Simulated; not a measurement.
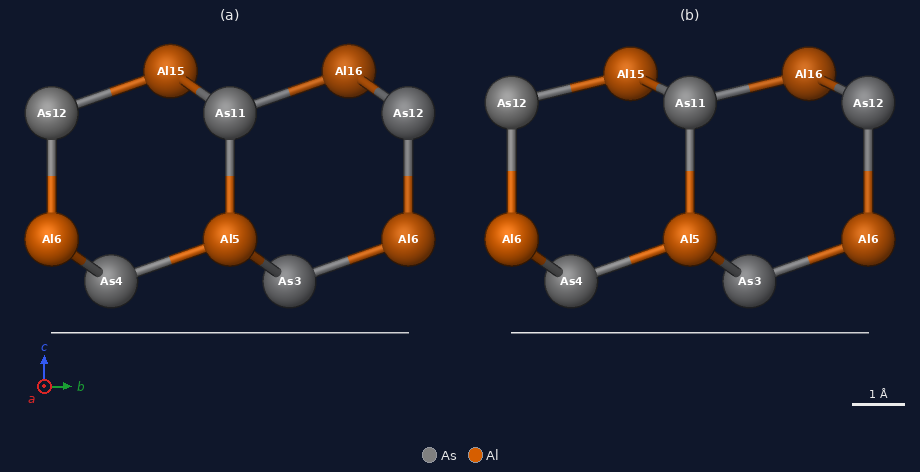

The structure of a slab of composition AlAs (cut from the F-43m phase) before (left) and after (right) a constrained relaxation, at one scale.

A ball-and-stick model of the cell of the calculation, outlined in the plane, without the vacuum (origin shifted), seen along the a axis.

Case: clean slab, lower planes held. The slab is the (1 1 1) face of AlAs. 8 atoms are held fixed.

Method: DFT PBE+D3(BJ), scalar-relativistic, plane waves, PAW.

The input:
```yaml
crystal:
  lattice:
    - [8.0103882437, 0.0, 0.0]
    - [-4.0051941218, 6.9371997132, 0.0]
    - [0.0, 0.0, 20.087784133]
  atoms:
    - { symbol: As, position: [0.5, 0.0, 0.3982519897] }
    - { symbol: As, position: [0.5, 0.5, 0.3982519897] }
    - { symbol: As, position: [0.0, 0.0, 0.3982519897] }
    - { symbol: As, position: [0.0, 0.5, 0.3982519897] }
    - { symbol: Al, position: [0.1666666667, 0.8333333333, 0.4389511938] }
    - { symbol: Al, position: [0.1666666667, 0.3333333333, 0.4389511938] }
    - { symbol: Al, position: [0.6666666667, 0.8333333333, 0.4389511938] }
    - { symbol: Al, position: [0.6666666667, 0.3333333333, 0.4389511938] }
    - { symbol: As, position: [0.6666666667, 0.8333333333, 0.5610488062] }
    - { symbol: As, position: [0.6666666667, 0.3333333333, 0.5610488062] }
    - { symbol: As, position: [0.1666666667, 0.8333333333, 0.5610488062] }
    - { symbol: As, position: [0.1666666667, 0.3333333333, 0.5610488062] }
    - { symbol: Al, position: [0.3333333333, 0.6666666667, 0.6017480103] }
    - { symbol: Al, position: [0.3333333333, 0.1666666667, 0.6017480103] }
    - { symbol: Al, position: [0.8333333333, 0.6666666667, 0.6017480103] }
    - { symbol: Al, position: [0.8333333333, 0.1666666667, 0.6017480103] }
basis:
  ecutwfc: 420
kpoints:
  mp_grid: { grid: [2, 2, 1] }
hamiltonian:
  xc: pbe
  dispersion: d3bj
scf:
  occupations: { method: gaussian, width: 0.05 }
output:
  forces: true
  eigenvalues: true
  write_density: true
  write_potential: true
  elf: true
  volumetric_format: npy
relax:
  adjacent_minimum: "off"
  f_tol: 0.03
  max_steps: 70
  constraints: [{ sites: [0, 1, 2, 3, 4, 5, 6, 7] }]
efield:
  axis: 3
  dipole_correction: true
  ramp_width: 0.04
```

Command:
```bash
dft run input.yaml --threads 4 --pin off --max-ram 10240MiB --backend cpu --events-out ev --progress --plain --runs-dir out
```

Describe what moved and what it gained.

After 3 geometry steps the energy has fallen by 0.550 eV per cell of the calculation. Largest force component left free by the constraints: 1.4 eV/Å at the start, 0.0067 eV/Å at the end. The largest moves, 0.20 Å, are those of As9, As10, As11 and As12. As9 goes along the normal (+c). Largest moves by element: As 0.20 Å, Al 0.05 Å. The cell doesn't change. Some distances before and after: Al5–As11 2.453 → 2.656 Å, As10–Al14 2.453 → 2.380 Å. Bond angles that change, for instance: Al8–As10–Al14 109.5° → 103.7°, Al14–As10–Al15 109.5° → 114.6°, As9–Al13–As11 109.5° → 114.6°.

Run time: a run of the PBE+D3(BJ) relaxation behind this (16 atoms in its input) took 18 s on 4 threads of Arm Neoverse V1, with a peak memory of 1.4 GiB. The host was shared with other jobs. The program was a development build.
